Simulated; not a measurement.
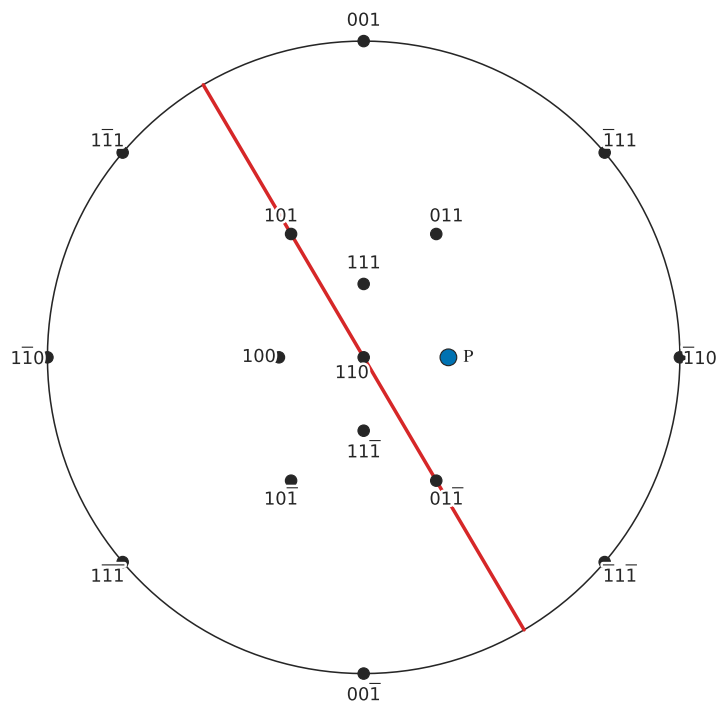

For YHSe, the input geometry of an electronic-structure calculation (not necessarily at equilibrium): stereographic projection of plane normals (upper hemisphere) centred on (1 1 0). The drawing is computed from the coordinates (standard cell, symmetry found to 0.002 Å).

a = 3.841 Å, b = 3.841 Å, c = 3.916 Å, α = 90.00°, β = 90.00°, γ = 120.00°.

Index the pole marked P.

P is (0 1 0), in four indices (0 1 −1 0), 30.0° from the centre.

Which zone does the coloured great circle trace?

The zone [1 −1 −1]: its poles satisfy h − k − l = 0.

What is the angle between the normals of (−1 1 1) and (1 1 1), and what are their d_hkl = 1/|g|?

73.4°; d = 2.535 Å and 1.724 Å.

The r2SCAN single point behind this (3 atoms in its input) took 9.2 s of wall time on one thread (processor not recorded). The program was a development build.
